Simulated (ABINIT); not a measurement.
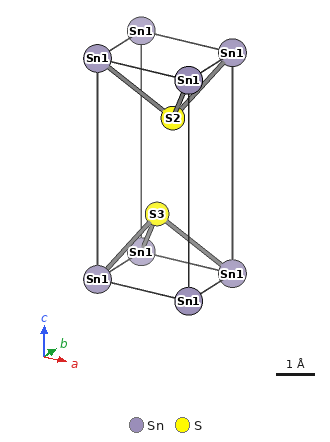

Fig. 1: The structure as given in the input (ball-and-stick view of the cell of the calculation, seen slightly off an axis; atoms are numbered from 1 in the order of the input). Near neighbours in the crystal (not all of them lie inside the picture): Sn has 6 S at 2.58 Å; S has 3 Sn at 2.58 Å.

Run report: SnS2, effective mass calculation (part 1 of 2)

SnS2 (3 atoms in the cell), computed with Kohn-Sham DFT of a periodic cell, PBEsol, JTH PAW PBE v2.0 sp, no spin polarisation (ABINIT 10.8.3).

The structure derives from an entry of the Crystallography Open Database.

### The input
```
# Datasets
ndtset 3

# Pseudopotentials
pp_dirpath "./"
pseudos "Sn.GGA_PBE-JTH_sp.xml, S.GGA_PBE-JTH.xml"

# Structure
acell 3*1.0
rprim
     6.9235004919     0.0000000000     0.0000000000
    -3.4617502460     5.9959273087     0.0000000000
     0.0000000000     0.0000000000    11.3663875278
ntypat 2
znucl 50 16
natom 3
typat 1 2 2
chkprim 0
chksymtnons 0
tolsym 1.0e-6
xred
            0.0            0.0            0.0
            2/3            1/3   0.7542820900
            1/3            2/3   0.2457179100

# Plane-wave basis
ecut 15.0
pawecutdg 30.0
ecutsm 0.5

# Exchange and correlation
ixc -116133

# Bands and occupations
occopt 1

# SCF cycle
nstep 80
diemac 6.0

# Output
iomode 3
prteig 0
prtebands 0

# Dataset 1: ground state
kptopt1 1
ngkpt1 6 6 4
nshiftk1 1
shiftk1 0.0 0.0 0.0
nband1 8
tolvrs1 1.0e-14
prtden1 1
prtwf1 0

# Datasets 2 and 3: the band edges
kptopt2 0
nkpt2 2
kpt2
  0.0 0.0 0.0
  1/2 0.0 1/4
istwfk2 2*1
nband2 13
getden2 1
kptopt3 0
nkpt3 2
kpt3
  0.0 0.0 0.0
  1/2 0.0 1/4
istwfk3 2*1
nband3 13
getden3 1

# Dataset 2: bands at fixed density
iscf2 -2
nbdbuf2 2
tolwfr2 1.0e-20
nstep2 200

# Dataset 3: effective masses
iscf3 -3
getwfk3 2
rfelfd3 2
rfdir3 1 1 1
nqpt3 1
qpt3 0.0 0.0 0.0
tolwfr3 1.0e-20
nbdbuf3 2
nstep3 200
efmas3 1
efmas_bands3 8 8 9 9
efmas_calc_dirs3 1
efmas_n_dirs3 5
efmas_dirs3
  1 0 0
  0 1 0
  0 0 1
  1 1 0
  1 1 1
efmas_ntheta3 40
prtwf3 0
prtden3 0
prtpot3 0
```

Launch command:
```bash
abinit run.abi > log 2>&1
```

### Log
```
.Version 10.8.3 of ABINIT
 DATASET    1 : space group P-3 m 1 (#164); Bravais hP (primitive hexag.)
================================================================================
 Values of the parameters that define the memory need for DATASET  1.
     intxc =       0    ionmov =       0      iscf =      17    lmnmax =      13
     lnmax =       5     mgfft =      40  mpssoang =       3    mqgrid =    3001
     natom =       3  nloc_mem =       2    nspden =       1   nspinor =       1
    nsppol =       1      nsym =      12    n1xccc =       1    ntypat =       2
    occopt =       1   xclevel =       2
       mpw =        1332          nfft =       29160          nkpt =          24
 PAW method is used; the additional fine FFT grid is defined by:
   mgfftf=        60    nfftf =     77760
================================================================================
================================================================================

 DATASET    2 : space group P-3 m 1 (#164); Bravais hP (primitive hexag.)
================================================================================
 Values of the parameters that define the memory need for DATASET  2.
     intxc =       0    ionmov =       0      iscf =      -2    lmnmax =      13
     lnmax =       5     mgfft =      40  mpssoang =       3    mqgrid =    3001
     natom =       3  nloc_mem =       2    nspden =       1   nspinor =       1
    nsppol =       1      nsym =      12    n1xccc =       1    ntypat =       2
    occopt =       1   xclevel =       2
       mpw =        1310          nfft =       29160          nkpt =           2
 PAW method is used; the additional fine FFT grid is defined by:
   mgfftf=        60    nfftf =     77760
================================================================================
================================================================================

 DATASET    3 : space group P-3 m 1 (#164); Bravais hP (primitive hexag.)
================================================================================
 Values of the parameters that define the memory need for DATASET  3 (RF).
     intxc =       0      iscf =      -3    lmnmax =      13     lnmax =       5
     mgfft =      40  mpssoang =       3    mqgrid =    3001     natom =       3
  nloc_mem =       2    nspden =       1   nspinor =       1    nsppol =       1
      nsym =      12    n1xccc =       1    ntypat =       2    occopt =       1
   xclevel =       2
      nfft =       29160          nkpt =           2
================================================================================
================================================================================

--------------------------------------------------------------------------------
------------- Echo of variables that govern the present computation ------------
--------------------------------------------------------------------------------
 -outvars: echo values of preprocessed input variables --------
            acell      1.0000000000E+00  1.0000000000E+00  1.0000000000E+00 Bohr
              amu      1.18710000E+02  3.20660000E+01
          chkprim           0
      chksymtnons           0
           diemac      6.00000000E+00
             ecut      1.50000000E+01 Hartree
           ecutsm      5.00000000E-01 Hartree
           getden1          0
           getden2          1
           getden3          1
           getwfk1          0
           getwfk2          0
           getwfk3          2
             iscf1         17
             iscf2         -2
             iscf3         -3
              ixc     -116133
           jdtset        1    2    3
           kptopt1          1
           kptopt2          0
           kptopt3          0
         kptrlatt        6    0    0      0    6    0      0    0    4
          kptrlen1     4.15410029E+01
          kptrlen2     3.00000000E+01
          kptrlen3     3.00000000E+01
            natom           3
            nband1          8
            nband2         13
            nband3         13
           nbdbuf1          0
           nbdbuf2          2
           nbdbuf3          2
           ndtset           3
            ngfft          27      27      40
          ngfftdg          36      36      60
             nkpt1         24
             nkpt2          2
             nkpt3          2
             nqpt1          0
             nqpt2          0
             nqpt3          1
            nstep1         80
            nstep2        200
            nstep3        200
             nsym          12
           ntypat           2
        optdriver1          0
        optdriver2          0
        optdriver3          1
        pawecutdg      3.00000000E+01 Hartree
         pawxcdev           0
           prtden1          1
           prtden2          1
           prtden3          0
        prtebands           0
           prteig           0
            prtwf1          0
            prtwf2          1
            prtwf3          0
           rfelfd1          0
           rfelfd2          0
           rfelfd3          2
            rprim      6.9235004919E+00  0.0000000000E+00  0.0000000000E+00
                      -3.4617502460E+00  5.9959273087E+00  0.0000000000E+00
                       0.0000000000E+00  0.0000000000E+00  1.1366387528E+01
           shiftk1     0.00000000E+00  0.00000000E+00  0.00000000E+00
           shiftk2     5.00000000E-01  5.00000000E-01  5.00000000E-01
           shiftk3     5.00000000E-01  5.00000000E-01  5.00000000E-01
          spgroup         164
           tolsym      1.00000000E-06
           tolvrs1     1.00000000E-14
           tolvrs2     0.00000000E+00
           tolvrs3     0.00000000E+00
           tolwfr1     0.00000000E+00
           tolwfr2     1.00000000E-20
           tolwfr3     1.00000000E-20
            typat      1  2  2
           useylm           1
           xangst      0.0000000000E+00  0.0000000000E+00  0.0000000000E+00
                       1.8318793387E+00  1.0576360293E+00  4.5368809917E+00
                      -1.7639544606E-11  2.1152720586E+00  1.4779522542E+00
            xcart      0.0000000000E+00  0.0000000000E+00  0.0000000000E+00
                       3.4617502459E+00  1.9986424362E+00  8.5734625402E+00
                      -3.3333908291E-11  3.9972848725E+00  2.7929249876E+00
             xred      0.0000000000E+00  0.0000000000E+00  0.0000000000E+00
                       6.6666666667E-01  3.3333333333E-01  7.5428209000E-01
                       3.3333333333E-01  6.6666666667E-01  2.4571791000E-01
            znucl       50.00000   16.00000

================================================================================

 chkinp: Checking input parameters for consistency, jdtset=   1.

 chkinp: Checking input parameters for consistency, jdtset=   2.

 chkinp: Checking input parameters for consistency, jdtset=   3.

================================================================================
== DATASET  1 ==================================================================

--- !DatasetInfo
iteration_state: {dtset: 1, }
dimensions: {natom: 3, nkpt: 24, mband: 8, nsppol: 1, nspinor: 1, nspden: 1, mpw: 1332, }
cutoff_energies: {ecut:  15.0, pawecutdg:  30.0, }
electrons: {nelect:   1.60000000E+01, charge:   0.00000000E+00, occopt:   1.00000000E+00, tsmear:   1.00000000E-02, }
meta: {optdriver: 0, ionmov: 0, optcell: 0, iscf: 17, paral_kgb: 0, }
...

 Real(R)+Recip(G) space primitive vectors, cartesian coordinates (Bohr,Bohr^-1):
 R(1)=  6.9235005  0.0000000  0.0000000  G(1)=  0.1444356  0.0833899  0.0000000
 R(2)= -3.4617502  5.9959273  0.0000000  G(2)=  0.0000000  0.1667799  0.0000000
 R(3)=  0.0000000  0.0000000 11.3663875  G(3)=  0.0000000  0.0000000  0.0879787
 Unit cell volume ucvol=  4.7185064E+02 bohr^3
 Angles (23,13,12)=  9.00000000E+01  9.00000000E+01  1.20000000E+02 degrees

 Coarse grid specifications (used for wave-functions):

 getcut: wavevector=  0.0000  0.0000  0.0000  ngfft=  27  27  40
         ecut(hartree)=     15.000   => boxcut(ratio)=   2.01849

 Fine grid specifications (used for densities):

 getcut: wavevector=  0.0000  0.0000  0.0000  ngfft=  36  36  60
         ecut(hartree)=     30.000   => boxcut(ratio)=   2.10888

--- Pseudopotential description ------------------------------------------------
- pspini: atom type   1  psp file is ./Sn.GGA_PBE-JTH_sp.xml
 Pseudopotential format is: paw10
 basis_size (lnmax)=  5 (lmn_size= 13), orbitals=   0   0   1   1   2
 Spheres core radius: rc_sph= 2.70161971
 Shapefunction is SIN type: shapef(r)=[sin(pi*r/rshp)/(pi*r/rshp)]**2
 Radius for shape functions =  2.11181860
 Compensation charge density is not taken into account in XC energy/potential

- pspini: atom type   2  psp file is ./S.GGA_PBE-JTH.xml
 Pseudopotential format is: paw10
 basis_size (lnmax)=  4 (lmn_size=  8), orbitals=   0   0   1   1
 Spheres core radius: rc_sph= 1.90380259
 Shapefunction is SIN type: shapef(r)=[sin(pi*r/rshp)/(pi*r/rshp)]**2
 Radius for shape functions =  1.40128485
 Compensation charge density is not taken into account in XC energy/potential

   5.52146321E+02                                ecore*ucvol(ha*bohr**3)
--------------------------------------------------------------------------------

================================================================================

--- !BeginCycle
iteration_state: {dtset: 1, }
solver: {iscf: 17, nstep: 80, nline: 4, wfoptalg: 10, }
tolerances: {tolvrs: 1.00E-14, }
...

     iter   Etot(hartree)      deltaE(h)  residm     nres2
 ETOT  1  -24.242025062686    -2.424E+01 2.785E-02 2.229E+00
 ETOT  2  -24.267813551982    -2.579E-02 1.149E-04 2.831E-01
 ETOT  3  -24.267062822728     7.507E-04 1.558E-05 3.636E-02
 ETOT  4  -24.267020698255     4.212E-05 1.910E-06 1.035E-03
 ETOT  5  -24.267022203033    -1.505E-06 2.313E-07 9.777E-05
 ETOT  6  -24.267023782067    -1.579E-06 2.258E-08 6.377E-06
 ETOT  7  -24.267024006737    -2.247E-07 1.405E-09 8.096E-07
 ETOT  8  -24.267024041548    -3.481E-08 1.957E-10 4.021E-08
 ETOT  9  -24.267024042372    -8.245E-10 2.849E-11 4.748E-09
 ETOT 10  -24.267024042581    -2.086E-10 3.673E-12 5.085E-10
 ETOT 11  -24.267024042592    -1.099E-11 2.823E-13 4.984E-11
 ETOT 12  -24.267024042590     1.911E-12 3.694E-14 3.326E-12
 ETOT 13  -24.267024042589     6.786E-13 3.350E-15 2.886E-13
 ETOT 14  -24.267024042589    -6.395E-14 6.749E-16 2.012E-14
 ETOT 15  -24.267024042589     1.137E-13 4.090E-17 1.298E-15

 At SCF step   15       nres2   =  1.30E-15 < tolvrs=  1.00E-14 =>converged.

 Cartesian components of stress tensor (hartree/bohr^3)
  sigma(1 1)=  1.26183623E-06  sigma(3 2)=  0.00000000E+00
  sigma(2 2)=  1.26183656E-06  sigma(3 1)=  0.00000000E+00
  sigma(3 3)= -7.43201124E-08  sigma(2 1)=  2.06910095E-14

--- !ResultsGS
iteration_state: {dtset: 1, }
comment   : Summary of ground state results
lattice_vectors:
- [  6.9235005,   0.0000000,   0.0000000, ]
- [ -3.4617502,   5.9959273,   0.0000000, ]
- [  0.0000000,   0.0000000,  11.3663875, ]
lattice_lengths: [   6.92350,    6.92350,   11.36639, ]
lattice_angles: [ 90.000,  90.000, 120.000, ] # degrees, (23, 13, 12)
lattice_volume:   4.7185064E+02
convergence: {deltae:  1.137E-13, res2:  1.298E-15, residm:  4.090E-17, diffor: null, }
etotal    :  -2.42670240E+01
entropy   :   0.00000000E+00
fermie    :   8.89493768E-02
cartesian_stress_tensor: # hartree/bohr^3
- [  1.26183623E-06,   2.06910095E-14,   0.00000000E+00, ]
- [  2.06910095E-14,   1.26183656E-06,   0.00000000E+00, ]
- [  0.00000000E+00,   0.00000000E+00,  -7.43201124E-08, ]
pressure_GPa:  -2.4021E-02
xred      :
- [  0.0000E+00,   0.0000E+00,   0.0000E+00, Sn]
- [  6.6667E-01,   3.3333E-01,   7.5428E-01,  S]
- [  3.3333E-01,   6.6667E-01,   2.4572E-01,  S]
cartesian_forces: # hartree/bohr
- [ -1.03710360E-28,  -5.98772041E-29,   3.61400724E-20, ]
- [ -1.03710360E-28,   6.58649245E-28,   2.54933790E-04, ]
- [  2.07420719E-28,  -5.98772041E-28,  -2.54933790E-04, ]
force_length_stats: {min:   3.61400724E-20, max:   2.54933790E-04, mean:   1.69955860E-04, }
...

 Integrated electronic density in atomic spheres:
 ------------------------------------------------
 Atom  Sphere_radius  Integrated_density
    1        2.70162          2.54257424
    2        1.90380          3.54469393
    3        1.90380          3.54469393

================================================================================

 ----iterations are completed or convergence reached----

 Mean square residual over all n,k,spin=   12.043E-19; max=  40.898E-18
 reduced coordinates (array xred) for    3 atoms
       0.000000000000      0.000000000000      0.000000000000
       0.666666666667      0.333333333333      0.754282090000
       0.333333333333      0.666666666667      0.245717910000
 rms dE/dt=  1.3660E-03; max dE/dt=  2.8977E-03; dE/dt below (all hartree)
    1       0.000000000000      0.000000000000      0.000000000000
    2       0.000000000000     -0.000000000000     -0.002897676256
    3      -0.000000000000      0.000000000000      0.002897676256

 cartesian coordinates (angstrom) at end:
    1      0.00000000000000     0.00000000000000     0.00000000000000
    2      1.83187933874301     1.05763602928082     4.53688099173652
    3     -0.00000000001764     2.11527205856164     1.47795225418679

 cartesian forces (hartree/bohr) at end:
    1     -0.00000000000000    -0.00000000000000     0.00000000000000
    2     -0.00000000000000     0.00000000000000     0.00025493379039
    3      0.00000000000000    -0.00000000000000    -0.00025493379039
 frms,max,avg= 1.2017694E-04 2.5493379E-04   0.000E+00  0.000E+00  0.000E+00 h/b

 cartesian forces (eV/Angstrom) at end:
    1     -0.00000000000000    -0.00000000000000     0.00000000000000
    2     -0.00000000000000     0.00000000000000     0.01310922258043
    3      0.00000000000000    -0.00000000000000    -0.01310922258043
 frms,max,avg= 6.1797468E-03 1.3109223E-02   0.000E+00  0.000E+00  0.000E+00 e/A
 length scales=  1.000000000000  1.000000000000  1.000000000000 bohr
              =  0.529177210544  0.529177210544  0.529177210544 angstroms
 Fermi (or HOMO) energy (hartree) =   0.08895   Average Vxc (hartree)=  -0.35486
 Eigenvalues (hartree) for nkpt=  24  k points:
 kpt#   1, nband=  8, wtk=  0.00694, kpt=  0.0000  0.0000  0.0000 (reduced coord)
  -0.41393   -0.33970   -0.11535    0.06910    0.06910    0.07781    0.07781    0.08895
 prteigrs : prtvol=0 or 1, do not print more k-points.
```
